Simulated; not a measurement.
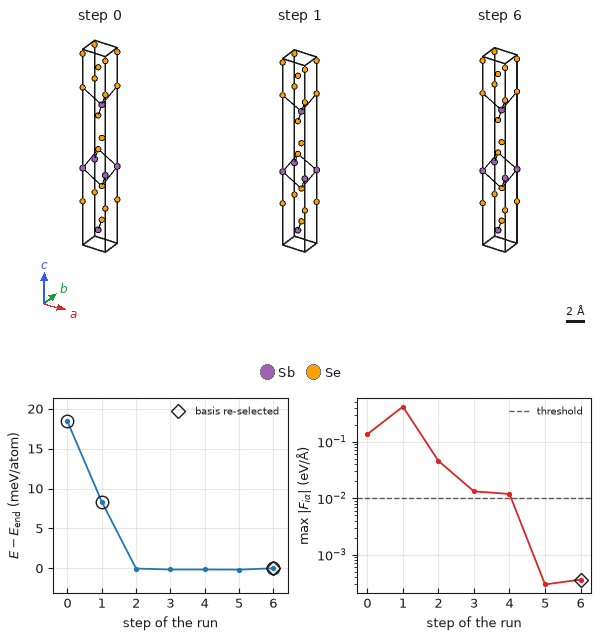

Frames of a relaxation of solid SbSe3 (a generated structure, set up in R3m), marked on the history of the run. A ball-and-stick model of the conventional cell (3 times the calculation's cell), seen slightly off an axis. Lengths and directions refer to the drawn axes.

Case: Bi → Sb, Te → Se on all its sites, cell and atoms relaxed.

The calculation used DFT PBE, scalar-relativistic, plane waves, PAW. (plane-wave cutoff 420 eV; k-point mesh 12 × 12 × 12; occupations gaussian; smearing width 0.1 eV; no spin polarisation; cell and atoms relaxed; force threshold 0.01 eV/Å; at most 60 steps)

### What happens along the run?

After 5 accepted moves (6 points after the start) the energy has fallen by 18.4 meV per atom. Largest force component: 0.14 eV/Å at the start, 0.00036 eV/Å at the end. Pressure: −3.23 GPa at the start and 0.01 GPa at the end. At 1 point the geometry stayed and the basis and grid were re-selected for the new cell (energy shift of 0.2 meV per atom at most each time). The atom that moves furthest relative to the cell is a Se atom (0.027 Å along −c). By element the largest moves are Se 0.027 Å, Sb 0.008 Å. The drawn cell changes as follows: a = b 3.982 → 3.948 Å (−0.9 %), c 22.977 → 22.125 Å (−3.7 %); the volume changes by −5.4 %. Among the contacts that change: Sb–Se 2.970 → 2.909 Å, Sb–Se 2.925 → 2.868 Å. The space group stays R3m (No. 160). The run took 8.9 min on 1 thread of Arm Neoverse V2 (shared host), peak memory 0.78 GiB. Energy changes below include the shifts from bases selected anew. From step 0 to 1: a Se atom moves most (0.03 Å), volume −8.5 %, energy −10.1 meV per atom. From step 1 to 6: a Se atom moves most (0.04 Å), volume +3.4 %, energy −8.4 meV per atom.
